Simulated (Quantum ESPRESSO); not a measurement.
## A series of single points on GaN

System: GaN (P6₃mc, 4 atoms in the cell).
Method: Kohn-Sham DFT of a periodic cell, PBE, GBRV 1.5 PBE, no spin polarisation (Quantum ESPRESSO 7.5).

The 7 runs differ only in the geometry, by an even scaling of the cell at fixed fractional positions. The structure derives from an entry of the Crystallography Open Database.

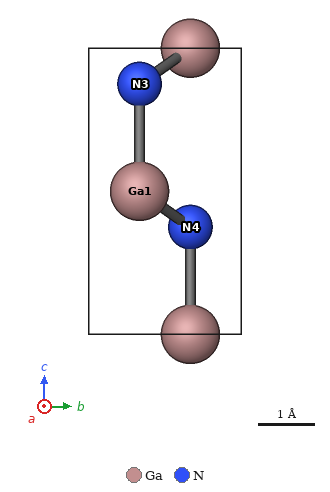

Figure 1. The structure of run 4 (ball-and-stick view of the cell of the calculation, along the a axis; atoms are numbered from 1 in the order of the input).

## Input of run 4
```
&CONTROL
  calculation = 'scf'
  prefix = 'pwscf'
  outdir = './tmp'
  pseudo_dir = './pseudo'
  tprnfor = .true.
  tstress = .true.
  disk_io = 'nowf'
/
&SYSTEM
  ibrav = 0
  nat = 4
  ntyp = 2
  ecutwfc = 45
  ecutrho = 360
  nbnd = 33
  occupations = 'smearing'
  smearing = 'fd'
  degauss = 0.00367493
/
&ELECTRONS
  conv_thr = 8d-10
  electron_maxstep = 120
  mixing_beta = 0.5
/
ATOMIC_SPECIES
Ga    69.7230 ga_pbe_v1.4.uspp.F.UPF
N     14.0070 n_pbe_v1.2.uspp.F.UPF
CELL_PARAMETERS angstrom
   3.1800000000    0.0000000000    0.0000000000
  -1.5900000000    2.7539607840    0.0000000000
   0.0000000000    0.0000000000    5.1660000000
ATOMIC_POSITIONS crystal
Ga     0.6666666667    0.3333333333    0.5000000000
Ga     0.3333333333    0.6666666667    0.0000000000
N      0.6666666667    0.3333333333    0.8750000000
N      0.3333333333    0.6666666667    0.3750000000
K_POINTS automatic
10 10 5 0 0 0
```

Command:
```bash
OMP_NUM_THREADS=1 pw.x -in pw.in > pw.out
```

Run 5 differs from it as follows:
```diff
-   3.1800000000    0.0000000000    0.0000000000
-  -1.5900000000    2.7539607840    0.0000000000
-   0.0000000000    0.0000000000    5.1660000000
+   3.2010602164    0.0000000000    0.0000000000
+  -1.6005301082    2.7721994664    0.0000000000
+   0.0000000000    0.0000000000    5.2002129176
```

## Results, with one run withheld

```csv
run,volume per atom (Å³),"free energy per atom, from the lowest run given (meV)",pressure (GPa),gap on the mesh (eV)
1,10.632,73.26,21.33,2.40
2,10.858,45.62,16.01,2.26
3,11.084,25.16,11.22,2.12
4,11.310,11.16,6.91,1.99
5,11.537,?,?,?
6,11.763,0.00,−0.48,1.73
7,11.989,1.73,−3.64,1.60
```

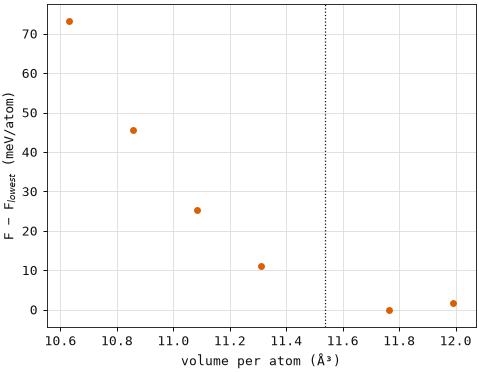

Figure 2. Free energy per atom of the runs given; the dotted line marks run 5.

Estimate the energy of run 5 from the others.

A cubic polynomial in V^(−2/3) (the Birch–Murnaghan form), fitted to the 6 runs given, misses them by at most 0.01 meV per atom. With x = V^(−2/3) − 0.19910 Å⁻², it reads F = 13.945 + 4648.4 x + 3.8946e+05 x² + 5.0549e+05 x³ (meV per atom). At run 5 it gives 2.95 meV per atom, and the run itself gives 2.92. The slope of the fit gives a pressure −dF/dV of 3.88 GPa there, and the run prints 3.02 GPa. The two needn't agree exactly: the fit is approximate, and the printed stress carries an error of its own. The fit has its minimum at 11.788 Å³ per atom, where V d²F/dV² gives 171 GPa. Cell shape and fractional positions are held, so this is the stiffness under even scaling; the relaxed bulk modulus wasn't computed. The gap on the mesh goes, without turning, from 2.40 eV in run 1 to 1.60 eV in run 7; run 5 has 1.86 eV. These are gaps of this functional on this mesh, which can miss the band edges; they aren't the measured gap.

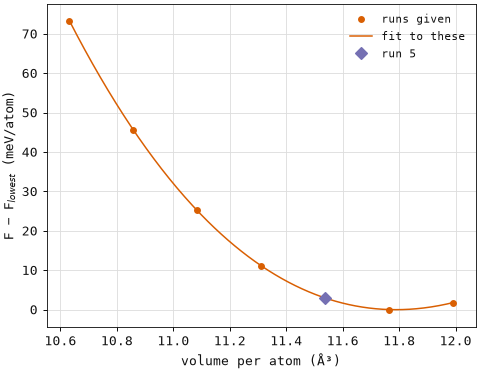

Figure 3. The fit and the withheld run.

## Some lines of the output (run 5)
```
[...]
     total energy              =    -866.01288976 Ry
     total energy              =    -870.68908088 Ry
     total energy              =    -871.09738818 Ry
     total energy              =    -871.08629211 Ry
     total energy              =    -871.09793392 Ry
     total energy              =    -871.09932142 Ry
     total energy              =    -871.09937329 Ry
     total energy              =    -871.09937440 Ry
     total energy              =    -871.09937464 Ry
     the Fermi energy is    11.6680 ev
!    total energy              =    -871.09937464 Ry
     The total energy is F=E-TS. E is the sum of the following terms:
     Computing stress (Cartesian axis) and pressure
          total   stress  (Ry/bohr**3)                   (kbar)     P=       30.25
```

Timing: 7 timed runs behind this (PBE single point; inputs of 4 atoms) took 36 to 48 s of wall time each (median 38 s), on one thread of Arm Neoverse V1. The hosts were shared with other jobs, which can slow a run.
